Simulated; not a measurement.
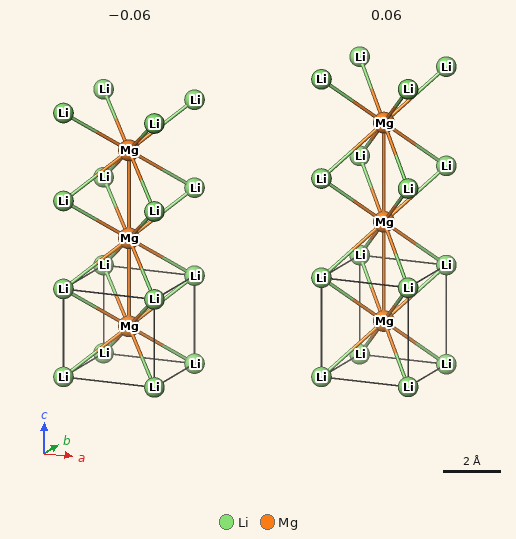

Solid LiMg (set up in Pm-3m), under uniaxial strain along c (a, b relaxed, atoms fixed by symmetry), with energies (extrapolated to zero smearing) counted from the relaxed crystal, which is the row at zero. The picture shows the first and the last member. Style: ball-and-stick. Shown: the cell of the calculation, repeated 1 × 1 × 3 with one cell outlined, slightly off an axis.

Computed with an electronic-structure code: DFT PBE, scalar-relativistic, plane waves, PAW. Set-up: plane-wave cutoff 420 eV; k-point mesh 12 × 12 × 12; occupations gaussian; smearing width 0.1 eV; no spin polarisation; force threshold 0.008 eV/Å.

| strain | energy (meV/atom) | a (Å) | c (Å) |
| --- | --- | --- | --- |
| −0.06 | 4.08 | 3.518 | 3.225 |
| −0.04 | 2.03 | 3.493 | 3.294 |
| −0.02 | 0.70 | 3.457 | 3.363 |
| 0.0 | 0.00 | 3.431 | 3.431 |
| 0.02 | ? | ? | ? |
| 0.04 | 1.65 | 3.377 | 3.569 |
| 0.06 | 3.12 | 3.352 | 3.637 |

Fill in the missing row.

Answer. A parabola through three neighbouring rows (0.0, 0.04, 0.06) gives, with Lagrange weights, (0.3333)(0.00) + (1.0000)(1.65) + (−0.3333)(3.12) = 0.61 meV/atom. The calculation gives 0.78 meV/atom (a = 3.408 Å, c = 3.500 Å). The estimate is 0.17 meV/atom too low. From the first member to the last: Mg–Mg 3.225 → 3.637 Å, Mg–Mg 3.518 → 3.352 Å, Li–Mg 2.964 → 2.987 Å.

The whole series:

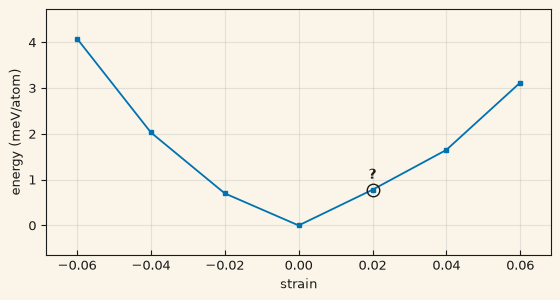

Wall time of the runs with 2 atoms in the input, where recorded: PBE single point, 1.1 s; PBE cell relaxation (6 runs), 6.6 to 9.9 s each. They ran on one thread (processor not recorded). This isn't a like-for-like benchmark. The program was a development build.
